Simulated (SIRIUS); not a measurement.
## Energy of Cu along an even scaling of the cell

System: Cu (Fm-3m, 1 atom in the cell).
Method: Kohn-Sham DFT of a periodic cell, PBEsol, dojo-sr-pbesol-0.4.1-standard, no spin polarisation (SIRIUS 7.10.0).

The 7 runs differ only in the geometry, by an even scaling of the cell at fixed fractional positions. The structure derives from an entry of the Crystallography Open Database.

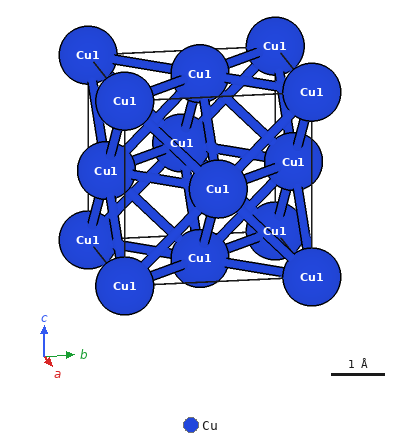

Figure 1. The structure of run 4 (ball-and-stick view of the cell 4 times as large as that of the calculation, set on its symmetry axes, seen slightly off an axis; atoms are numbered from 1 in the order of the input).

## Input of run 4
```
{
  "control": {
    "processing_unit": "cpu",
    "verbosity": 2,
    "num_bands_to_print": 17,
    "print_forces": true,
    "print_stress": true
  },
  "parameters": {
    "electronic_structure_method": "pseudopotential",
    "xc_functionals": ["XC_GGA_X_PBE_SOL", "XC_GGA_C_PBE_SOL"],
    "gk_cutoff": 9.6,
    "pw_cutoff": 19.2,
    "ngridk": [13, 13, 13],
    "shiftk": [0, 0, 0],
    "smearing": "fermi_dirac",
    "smearing_width": 0.0018374661,
    "num_bands": 17,
    "num_mag_dims": 0,
    "num_dft_iter": 100,
    "energy_tol": 1e-08,
    "density_tol": 1e-06
  },
  "iterative_solver": {
    "type": "davidson",
    "min_tolerance": 1e-09,
    "tolerance_scale": [0.1, 0.25]
  },
  "mixer": {
    "type": "anderson",
    "beta": 0.7,
    "max_history": 8
  },
  "settings": {
    "tol_ne": 1e-10,
    "pseudo_grid_cutoff": 6.5
  },
  "unit_cell": {
    "lattice_vectors": [
      [0.0, 3.415679970261, 3.415679970261],
      [3.415679970261, 0.0, 3.415679970261],
      [3.415679970261, 3.415679970261, 0.0]
    ],
    "atom_coordinate_units": "lattice",
    "atom_types": ["Cu"],
    "atom_files": {
      "Cu": "Cu.json"
    },
    "atoms": {
      "Cu": [
        [0.0, 0.0, 0.0]
      ]
    }
  }
}
```

Command:
```bash
upf_to_json Cu.upf
OMP_NUM_THREADS=1 sirius.scf --input=sirius.json --output=out.json --task=0
```

Lattice vectors (Å) and fractional positions of run 4:
```
   0.000000    1.807500    1.807500
   1.807500    0.000000    1.807500
   1.807500    1.807500    0.000000
Cu  0.000000  0.000000  0.000000
```

Run 5 differs from it as follows:
```diff
-      [0.0, 3.415679970261, 3.415679970261],
-      [3.415679970261, 0.0, 3.415679970261],
-      [3.415679970261, 3.415679970261, 0.0]
+      [0.0, 3.438301026598, 3.438301026598],
+      [3.438301026598, 0.0, 3.438301026598],
+      [3.438301026598, 3.438301026598, 0.0]
```

## Results, with one run withheld

```csv
run,volume per atom (Å³),"free energy per atom, from the lowest run given (meV)",pressure (GPa)
1,11.102,1.71,3.02
2,11.338,0.00,−0.71
3,11.574,3.47,−4.01
4,11.810,11.50,−6.91
5,12.047,?,?
6,12.283,39.16,−11.72
7,12.519,57.87,−13.70
```

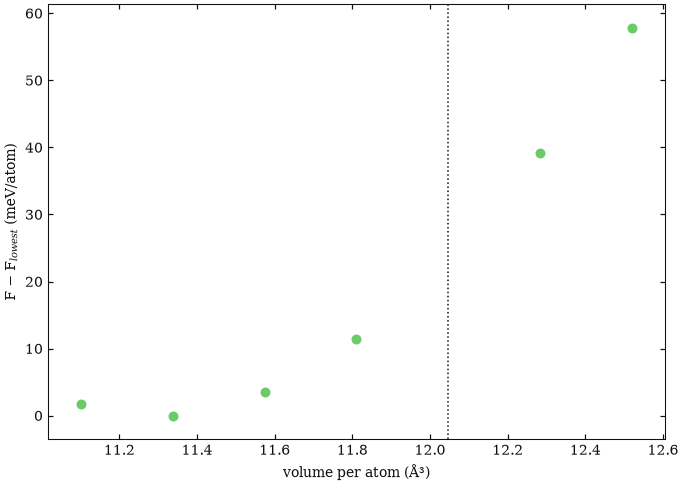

Figure 2. Free energy per atom of the runs given; the dotted line marks run 5.

What should run 5 give?

A cubic polynomial in V^(−2/3) (the Birch–Murnaghan form), fitted to the 6 runs given, misses them by at most 0.01 meV per atom. With x = V^(−2/3) − 0.19344 Å⁻², it reads F = 9.2 − 3531.1 x + 3.3095e+05 x² + 8.8866e+05 x³ (meV per atom). At run 5 it gives 23.58 meV per atom, and the run itself gives 23.56. The slope of the fit gives a pressure −dF/dV of −9.43 GPa there, and the run prints −9.47 GPa. The fit has its minimum at 11.293 Å³ per atom, where V d²F/dV² gives 172 GPa: the bulk modulus at this level, since symmetry fixes the shape and the positions.

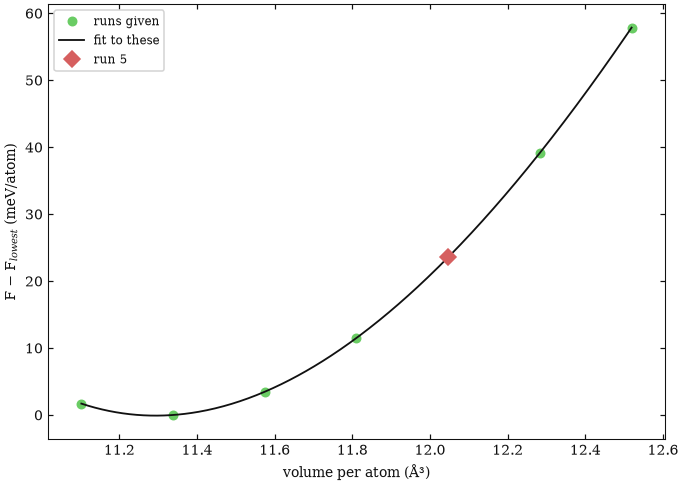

Figure 3. The fit and the withheld run.

## Some lines of the output (run 5)
```
[...]
[find] Free energy (E-TS)             :    -189.45759841 (Ha),    -378.91519682 (Ry)
[find] Efermi                         :       0.62274990
[find] Total energy                   :    -189.45750029 (Ha),    -378.91500059 (Ry)
[find] Free energy (E-TS)             :    -189.45759993 (Ha),    -378.91519987 (Ry)
[find] Efermi                         :       0.62236679
[find] Total energy                   :    -189.45750031 (Ha),    -378.91500062 (Ry)
[find] Free energy (E-TS)             :    -189.45759994 (Ha),    -378.91519987 (Ry)
[find] Efermi                         :       0.62233306
[find] Total energy                   :    -189.45750033 (Ha),    -378.91500065 (Ry)
[find] Free energy (E-TS)             :    -189.45759995 (Ha),    -378.91519989 (Ry)
[find] Efermi                         :       0.62231572
[find] Efermi                         :       0.62231762
[find] Efermi                         :       0.62231795
[find] Efermi                         :       0.62231826
```

Time and hardware: 7 timed runs behind this (PBEsol single point) needed 40 to 69 s of wall time each (median 44 s), on one thread of Arm Neoverse N1. The hosts were shared, so the times are rough.
